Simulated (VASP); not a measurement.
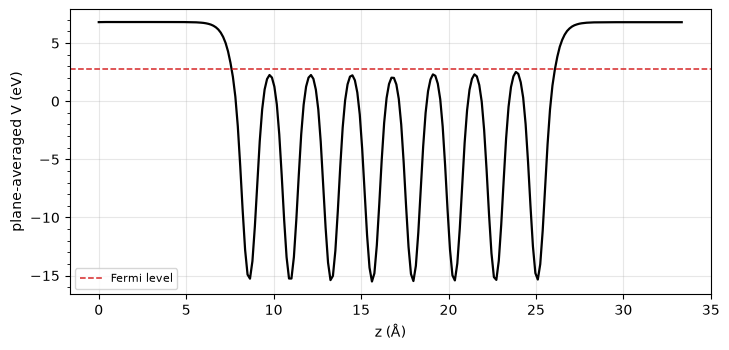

Al (slab). Plane average of the electrostatic potential energy of an electron across the slab.

Computed with Kohn-Sham DFT of a periodic cell, PBE, VASP PAW PBE potentials, recommended in VASP.

In a PAW calculation such maps are meaningful between the atoms, not at the nuclei.

How far above the Fermi level of the calculation is the vacuum level?

Answer. 4.1 eV.

How thick is the slab, and how wide the vacuum?

Answer. The outermost nuclei are 16.5 Å apart, in 8 atomic planes; the rest of the cell's height, 17.0 Å, is vacuum.

Run time: the PBE single point behind this (8 atoms in its input) took 1.8 min of wall time on one MPI rank of Intel Xeon Platinum 8488C (Sapphire Rapids). The host was shared with other jobs, which can slow a run.
